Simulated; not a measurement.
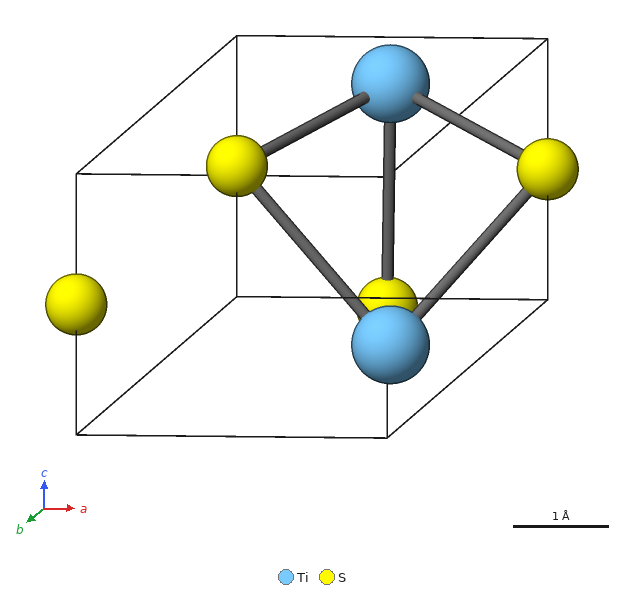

Phonons of a crystal of TiS, at the zone centre. A ball-and-stick model of the cell of the calculation, seen from a free direction.

The calculation used DFT PBE, scalar-relativistic, plane waves, PAW.

Input
```yaml
crystal:
  lattice:
    - [3.2723635201, 2.9e-09, 0.0]
    - [-1.6361817625, 2.8339499374, 0.0]
    - [0.0, 0.0, 3.216433038]
  atoms:
    - { symbol: Ti, position: [0.6666666667, 0.3333333333, 0.0] }
    - { symbol: S, position: [0.0, 0.0, 0.5] }
basis:
  ecutwfc: 420
kpoints:
  mp_grid: { grid: [18, 18, 20] }
hamiltonian:
  xc: pbe
scf:
  occupations: { method: fermi_dirac, width: 0.15 }
output:
  eigenvalues: true
phonons:
  method: dfpt
  eigenvectors: true
```

Launched with:
```bash
dft run input.yaml --threads 1 --pin off --max-ram 2560MiB --backend cpu --events-out ev --progress --plain --runs-dir out
```

The frequencies depend somewhat on the k-mesh and the smearing.

List the optical modes.

Answer. The calculation's cell holds 2 atoms, so there are 3 optical modes, in 2 levels. The optical modes span A₂″ + E′. No level is unstable.

```json
{"level": "1", "symmetry": "A₂″", "frequency (cm⁻¹)": "323", "activity": "infrared-active"}
{"level": "2", "symmetry": "E′", "frequency (cm⁻¹)": "368", "activity": "infrared- and Raman-active"}
```

The crystal is a metal, so free carriers screen the infrared response.

The displacement patterns (one member of each degenerate set):

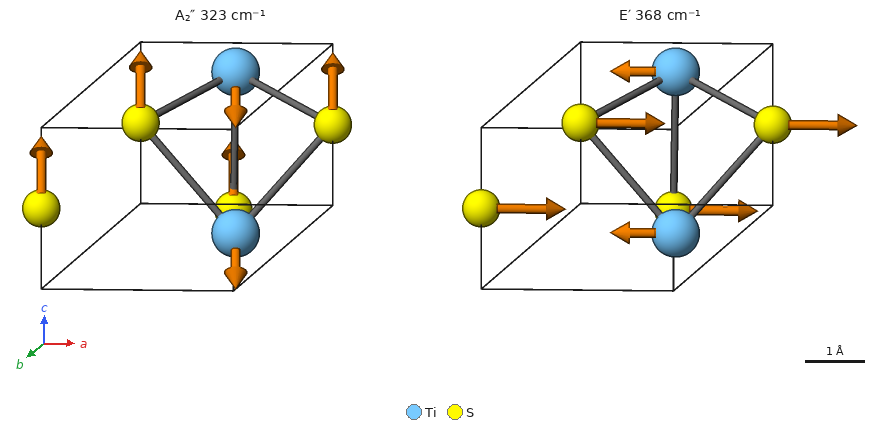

Cost: the PBE phonon run behind this took 2.9 min of wall time on one thread of Intel Xeon at 2.7 GHz, with a peak memory of 1.5 GiB. The host was shared with other jobs. The program was a development build.
